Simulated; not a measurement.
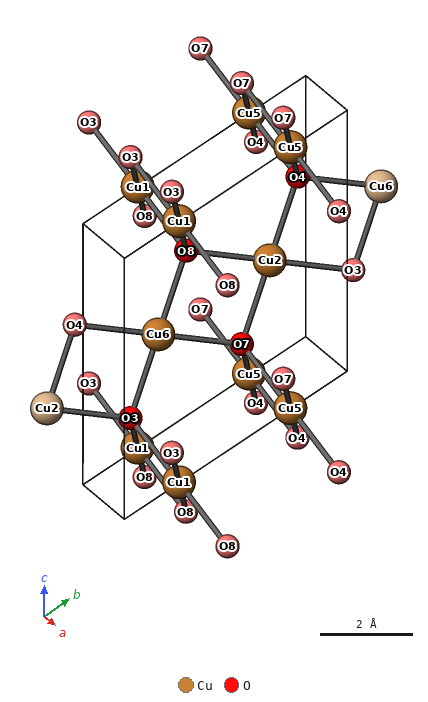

Fig. 1: The structure as given in the input (ball-and-stick view of the reduced cell, seen slightly off an axis; neighbours outside the cell are drawn fainter; atoms are numbered from 1 in the order of the input). Near neighbours in the crystal (not all of them lie inside the picture): Cu has 4 O at 1.96 Å; O has 4 Cu at 1.96 Å.

**Two runs on CuO**

System: CuO (8 atoms in the cell).
Method of run A: DFT PBE, scalar-relativistic, plane waves, PAW, spin-polarised.

The structure derives from an entry of the Crystallography Open Database. Text and figures count atoms from 1; the logs count them from 0 in places.

### Input, run A
```yaml
crystal:
  lattice:
    - [2.0811537784, -2.0820804211, 0.1647375781]
    - [-1.6727914854, -2.0820804211, -5.3003342005]
    - [2.0811537784, 6.2462412633, 0.1647375781]
  atoms:
    - { symbol: Cu, position: [0.24045, -0.00185, 0.2462], spin: 1.0 }
    - { symbol: Cu, position: [0.24045, -0.50185, -0.2538], spin: 1.0 }
    - { symbol: O, position: [0.6154830823, -0.25185, 0.1211669177] }
    - { symbol: O, position: [0.3654169176, -0.75185, -0.1287669177] }
    - { symbol: Cu, position: [0.74045, -0.00185, 0.7462], spin: -1.0 }
    - { symbol: Cu, position: [0.74045, -0.50185, 0.2462], spin: -1.0 }
    - { symbol: O, position: [1.1154830823, -0.25185, 0.6211669177] }
    - { symbol: O, position: [0.8654169176, -0.75185, 0.3712330823] }
basis:
  ecutwfc: 420
  ecutrho_ratio: 4
kpoints:
  mp_grid: { grid: [10, 6, 6] }
hamiltonian:
  xc: pbe
scf:
  occupations: { method: gaussian, width: 0.05 }
  lower_state_search: "off"
output:
  forces: true
  stress: true
  eigenvalues: true
  populations: true
magnetization:
  spin_polarized: true
```

Command:
```bash
dft run input.yaml --threads 4 --pin off --max-ram 10240MiB --backend cpu --events-out ev --progress --plain --runs-dir out
```

Hardware: 4 threads of Arm Neoverse V2, 24 GiB of memory available, shared host.

### Output, shortened to warnings, some set-up lines, iterations and results (run A)
```
WARN: the starting moments were not kept: the SCF closed with an absolute magnetisation of 5.8e-5 μB, where they sum to 4 μB in size (4 sites). That is at most 0.1 of that sum. Measured as dr2_m measures the in/out step, that magnetisation stands 2.1e-9 eV from none, at or under the dr2_threshold of 1.0e-7 eV: it is no larger than a step whose dr2_m would equal this threshold. The system may hold …
Basis set: ecut = 420 eV, 1713 PW (Γ), exchange–correlation on 40×80×90 points (8 copies of the dense FFT grid, shifted against one another)
Symmetry: 2 space group operations
k-points: 184 of 360
Initial density: superposition of atomic densities (chi_scale 0.1, normalization cell, long waves kept (reshape's long-wave potential 0.00 eV rms))
[...]
SCF iter   1: F=—  HF=-28763.944548 eV  |F-HF|=—  |Δ(HF+E_count)|=         —  Δρ=7.51e-2 (↑7.51e-2 ↓7.51e-2)  dr2=5.86e-1  dr2_m=4.08e0  M=0.000 μB ∫|m|=1.467 μB  β_m=0.30  …
SCF iter   2: F=—  HF=-28764.451018 eV  |F-HF|=—  |Δ(HF+E_count)|=   5.06e-1  Δρ=5.33e-2 (↑5.33e-2 ↓5.33e-2)  dr2=3.75e-1  dr2_m=1.99e0  M=-0.000 μB ∫|m|=1.502 μB  β_m=0.30  …
SCF iter   3: F=—  HF=-28764.761380 eV  |F-HF|=—  |Δ(HF+E_count)|=   3.10e-1  Δρ=3.93e-2 (↑3.93e-2 ↓3.93e-2)  dr2=2.30e-1  dr2_m=1.08e0  M=-0.000 μB ∫|m|=1.454 μB  β_m=0.30  …
SCF iter   4: F=—  HF=-28765.040696 eV  |F-HF|=—  |Δ(HF+E_count)|=   2.79e-1  Δρ=2.61e-2 (↑2.61e-2 ↓2.61e-2)  dr2=5.63e-2  dr2_m=5.43e-1  M=0.000 μB ∫|m|=1.454 μB  β_m=0.30  …
SCF iter   5: F=—  HF=-28765.066097 eV  |F-HF|=—  |Δ(HF+E_count)|=   2.54e-2  Δρ=2.01e-2 (↑2.01e-2 ↓2.01e-2)  dr2=1.32e-2  dr2_m=3.26e-1  M=-0.000 μB ∫|m|=1.390 μB  β_m=0.30  …
[... 29 lines ...]
SCF iter  35: F=-28765.134147 eV  HF=-28765.134147 eV  |F-HF|=1.61e-8  |Δ(HF+E_count)|=   1.22e-9  Δρ=2.66e-6 (↑2.66e-6 ↓2.35e-6)  dr2=1.52e-8  dr2_m=8.71e-10  M=0.000 μB …
SCF iter  36: F=-28765.134147 eV  HF=-28765.134147 eV  |F-HF|=2.59e-9  |Δ(HF+E_count)|=  2.07e-10  Δρ=1.19e-6 (↑1.19e-6 ↓1.06e-6)  dr2=2.19e-9  dr2_m=3.18e-10  M=0.000 μB …
SCF iter  37: F=-28765.134147 eV  HF=-28765.134147 eV  |F-HF|=3.26e-9  |Δ(HF+E_count)|=  2.91e-11  Δρ=1.42e-6 (↑8.49e-7 ↓1.42e-6)  dr2=3.32e-9  dr2_m=1.62e-10  M=-0.000 μB …
SCF iter  38: F=-28765.134147 eV  HF=-28765.134147 eV  |F-HF|=1.83e-8  |Δ(HF+E_count)|=   1.01e-9  Δρ=2.61e-6 (↑2.61e-6 ↓2.13e-6)  dr2=1.71e-8  dr2_m=9.47e-11  M=-0.000 μB …
SCF 1 converged in 38 iterations: F = -28765.134147 eV  dr2 = 1.71e-8
SCF converged after 38 iterations
Magnetization: -0.0000 μB (50.0000 up, 50.0000 down)
Absolute magnetization: 0.0001 μB (∫|ρ↑−ρ↓|, with the PAW one-centre terms)
Spin contamination: 0.0000 ħ² per cell (⟨S²⟩ above its minimum at these occupations)
Per-site moments (μB) at R_I (Å): [(-2.023480180560792e-5, 0.8074663121903316), (1.0578905132661977e-5, 0.8074663121444303), (-3.801029393197801e-6, 0.8074663121444304), (2.924009094670171e-6, 0.8074663121444303), (2.0596838352582848e-6, 0.8074663121903314), (5.093038580047418e-6, …
Free energy (F): -28765.134147 eV
Harris-Foulkes:  -28765.134147 eV  (|F-HF|=1.83e-8)
Internal energy: -28765.128951 eV  (E = F + TS)
E sigma→0 (E₀):  -28765.131549 eV
Entropy (-TS):   -0.005196 eV (-0.650 meV/atom)
Fermi energy:    10.696936 eV
--- Per-component energies (eV) ---
  E_band       = -1868.580661
  E_kinetic    = 1882.057286
  E_local      = -20391.075570  (includes V_loc(G=0)·N_el)
  E_nonlocal   = 1752.025221
  E_hartree    = 8825.621993
  E_xc         = -646.506286
  E_vxc        = -829.730967  (∫ρ·V_xc dr)
  E_paw        = -7274.863611  (= ΣΔE_a)
  E_vpaw       = -1933.115462  (= ΣTr[D̂ρ^β])
  E_aug_tail   = 0.011056  (compensation charges beyond the density's cutoff)
  E_ewald      = -12912.399039
  E_smearing   = -0.005196  (= −TS)
  E_closure    = -0.000000  (closes the sum)
  Σ components = -28765.134147   (vs F -28765.134147, Δ=0.00e0)
--- Forces (eV/Å), atoms counted from 1 ---
  atom   1  Cu     0.00000000     0.00000000     0.00000000
  atom   2  Cu     0.00000000     0.00000000     0.00000000
  atom   3  O     -0.00052584    -0.00133855     0.00339132
  atom   4  O      0.00056383     0.00138561    -0.00326925
  atom   5  Cu     0.00000000     0.00000000     0.00000000
  atom   6  Cu     0.00000000     0.00000000     0.00000000
  atom   7  O     -0.00056383    -0.00138561     0.00326925
  atom   8  O      0.00052584     0.00133855    -0.00339132
  max |Σ_I F_I| component: 0.00e0 eV/Å
--- Stress (GPa, compression-positive) ---
        0.003703       0.049208      -0.004012
        0.049208       0.012588      -0.010522
       -0.004012      -0.010523      -0.026000
  P = ⅓ Tr σ = -0.0032 GPa (-0.032 kbar)
--- Löwdin populations: 8 sites ---
  site symbol       q [e]    m [muB]
     0     Cu     18.0141    -0.0000
     1     Cu     18.0146     0.0000
     2      O      6.8758    -0.0000
     3      O      6.8758     0.0000
     4     Cu     18.0141     0.0000
     5     Cu     18.0146     0.0000
     6      O      6.8758     0.0000
     7      O      6.8758    -0.0000
  spilling = 0.004394 (of n_electrons = 100.000000)
```

The input of run B differs as follows (lines with − go, lines with + come):
```diff
-    - { symbol: Cu, position: [0.74045, -0.00185, 0.7462], spin: -1.0 }
-    - { symbol: Cu, position: [0.74045, -0.50185, 0.2462], spin: -1.0 }
+    - { symbol: Cu, position: [0.74045, -0.00185, 0.7462], spin: 1.0 }
+    - { symbol: Cu, position: [0.74045, -0.50185, 0.2462], spin: 1.0 }
```

Predict how the results change.

The energy is the same within 0.01 meV per atom. The SCF takes 24 iterations against 38. On the same kind of shared host run B took about 0.69 times as long.

### Output, shortened to warnings, some set-up lines, iterations and results (run B)
```
WARN: the starting moments were not kept: the SCF closed with an absolute magnetisation of 3.2e-5 μB, where they sum to 4 μB in size (4 sites). That is at most 0.1 of that sum. Measured as dr2_m measures the in/out step, that magnetisation stands 6.2e-10 eV from none, at or under the dr2_threshold of 1.0e-7 eV: it is no larger than a step whose dr2_m would equal this threshold. The system may …
Basis set: ecut = 420 eV, 1713 PW (Γ), exchange–correlation on 40×80×90 points (8 copies of the dense FFT grid, shifted against one another)
Symmetry: 4 space group operations
k-points: 184 of 360
Initial density: superposition of atomic densities (chi_scale 0.1, normalization cell, long waves kept (reshape's long-wave potential 0.00 eV rms))
[...]
SCF iter   1: F=—  HF=-28763.902920 eV  |F-HF|=—  |Δ(HF+E_count)|=         —  Δρ=7.96e-2 (↑7.96e-2 ↓7.88e-2)  dr2=5.95e-1  dr2_m=4.60e0  M=1.225 μB ∫|m|=1.346 μB  β_m=0.30  …
SCF iter   2: F=—  HF=-28764.411259 eV  |F-HF|=—  |Δ(HF+E_count)|=   5.08e-1  Δρ=6.41e-2 (↑6.41e-2 ↓4.98e-2)  dr2=3.67e-1  dr2_m=2.37e0  M=1.206 μB ∫|m|=1.320 μB  β_m=0.30  …
SCF iter   3: F=—  HF=-28764.727973 eV  |F-HF|=—  |Δ(HF+E_count)|=   3.17e-1  Δρ=4.86e-2 (↑4.86e-2 ↓3.69e-2)  dr2=2.20e-1  dr2_m=1.35e0  M=1.116 μB ∫|m|=1.222 μB  β_m=0.30  …
SCF iter   4: F=—  HF=-28765.015592 eV  |F-HF|=—  |Δ(HF+E_count)|=   2.88e-1  Δρ=3.41e-2 (↑3.41e-2 ↓2.58e-2)  dr2=6.74e-2  dr2_m=7.32e-1  M=1.065 μB ∫|m|=1.167 μB  β_m=0.30  …
SCF iter   5: F=—  HF=-28765.047749 eV  |F-HF|=—  |Δ(HF+E_count)|=   3.22e-2  Δρ=2.56e-2 (↑2.56e-2 ↓2.17e-2)  dr2=1.89e-2  dr2_m=4.57e-1  M=0.973 μB ∫|m|=1.067 μB  β_m=0.30  …
[... 15 lines ...]
SCF iter  21: F=—  HF=-28765.134147 eV  |F-HF|=—  |Δ(HF+E_count)|=   7.41e-7  Δρ=2.92e-5 (↑1.70e-5 ↓2.92e-5)  dr2=1.12e-6  dr2_m=1.31e-7  M=0.001 μB ∫|m|=0.001 μB  β_m=0.93  …
SCF iter  22: F=—  HF=-28765.134147 eV  |F-HF|=—  |Δ(HF+E_count)|=   1.37e-7  Δρ=1.68e-5 (↑1.40e-5 ↓1.68e-5)  dr2=6.37e-7  dr2_m=6.96e-9  M=0.000 μB ∫|m|=0.000 μB  β_m=0.95  …
SCF iter  23: F=-28765.134147 eV  HF=-28765.134147 eV  |F-HF|=5.09e-8  |Δ(HF+E_count)|=   4.46e-8  Δρ=4.66e-6 (↑4.66e-6 ↓4.19e-6)  dr2=5.36e-8  dr2_m=3.98e-10  M=0.000 μB …
SCF iter  24: F=-28765.134147 eV  HF=-28765.134147 eV  |F-HF|=3.17e-10  |Δ(HF+E_count)|=  8.95e-10  Δρ=9.89e-7 (↑9.89e-7 ↓7.61e-7)  dr2=2.11e-9  dr2_m=4.11e-11  M=0.000 μB …
SCF 1 converged in 24 iterations: F = -28765.134147 eV  dr2 = 2.11e-9
SCF converged after 24 iterations
Magnetization: 0.0000 μB (50.0000 up, 50.0000 down)
Absolute magnetization: 0.0000 μB (∫|ρ↑−ρ↓|, with the PAW one-centre terms)
Spin contamination: 0.0000 ħ² per cell (⟨S²⟩ above its minimum at these occupations)
Per-site moments (μB) at R_I (Å): [(8.918234324281382e-6, 0.8074663121903316), (-1.1079428992637261e-6, 0.8074663121444304), (2.1949922303074947e-6, 0.8074663121444304), (2.194992230417e-6, 0.8074663121444304), (8.91823432426571e-6, 0.8074663121903315), (-1.1079428993516403e-6, 0.8074663121444304), …
Free energy (F): -28765.134147 eV
Harris-Foulkes:  -28765.134147 eV  (|F-HF|=3.17e-10)
Internal energy: -28765.128951 eV  (E = F + TS)
E sigma→0 (E₀):  -28765.131549 eV
Entropy (-TS):   -0.005196 eV (-0.650 meV/atom)
Fermi energy:    10.696916 eV
--- Per-component energies (eV) ---
  E_band       = -1868.582732
  E_kinetic    = 1882.057270
  E_local      = -20391.078725  (includes V_loc(G=0)·N_el)
  E_nonlocal   = 1752.026144
  E_hartree    = 8825.624635
  E_xc         = -646.506195
  E_vxc        = -829.730844  (∫ρ·V_xc dr)
  E_paw        = -7274.864097  (= ΣΔE_a)
  E_vpaw       = -1933.117742  (= ΣTr[D̂ρ^β])
  E_aug_tail   = 0.011056  (compensation charges beyond the density's cutoff)
  E_ewald      = -12912.399039
  E_smearing   = -0.005196  (= −TS)
  E_closure    = 0.000000  (closes the sum)
  Σ components = -28765.134147   (vs F -28765.134147, Δ=0.00e0)
--- Forces (eV/Å), atoms counted from 1 ---
  atom   1  Cu     0.00000000     0.00000000     0.00000000
  atom   2  Cu     0.00000000     0.00000000     0.00000000
  atom   3  O     -0.00054036    -0.00136288     0.00327369
  atom   4  O      0.00054036     0.00136288    -0.00327369
  atom   5  Cu     0.00000000     0.00000000     0.00000000
  atom   6  Cu     0.00000000    -0.00000000     0.00000000
  atom   7  O     -0.00054036    -0.00136288     0.00327369
  atom   8  O      0.00054036     0.00136288    -0.00327369
  max |Σ_I F_I| component: 2.17e-19 eV/Å
--- Stress (GPa, compression-positive) ---
        0.003757       0.049490      -0.004006
        0.049491       0.012635      -0.010499
       -0.004006      -0.010499      -0.025963
  P = ⅓ Tr σ = -0.0032 GPa (-0.032 kbar)
--- Löwdin populations: 8 sites ---
  site symbol       q [e]    m [muB]
     0     Cu     18.0141     0.0000
     1     Cu     18.0146    -0.0000
     2      O      6.8758     0.0000
     3      O      6.8758     0.0000
     4     Cu     18.0141     0.0000
     5     Cu     18.0146    -0.0000
     6      O      6.8758     0.0000
     7      O      6.8758     0.0000
  spilling = 0.004394 (of n_electrons = 100.000000)
```

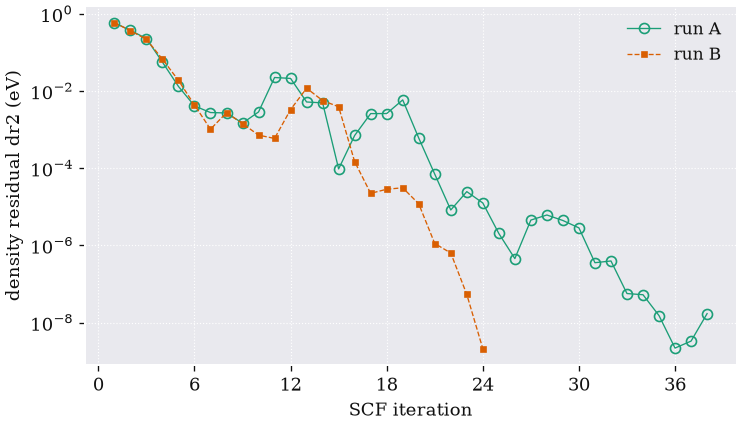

Fig. 2: Convergence of the two runs: density residual dr2 against the SCF iteration. Run A takes 38 iterations in all, and run B takes 24.

### The two runs side by side

| quantity | run A | run B |
| --- | --- | --- |
| outcome | converged | converged |
| free energy per atom (eV) | −3595.6418 | −3595.6418 |
| energy per atom, smearing taken to zero (eV) | −3595.6414 | −3595.6414 |
| gap on the mesh (eV) | 0.00 | 0.00 |
| net moment of the cell (μB) | 0.00 | 0.00 |
| absolute moment of the cell (μB) | 0.00 | 0.00 |
| pressure (GPa) | 0.00 | 0.00 |
| largest force (eV/Å) | 0.004 | 0.004 |
| SCF iterations | 38 | 24 |
| irreducible k-points | 184 | 184 |
| plane waves at Γ | 1713 | 1713 |
| wall time (shared host) | 93 s | 65 s |

For both runs: Warnings: starting moments were lost or changed.
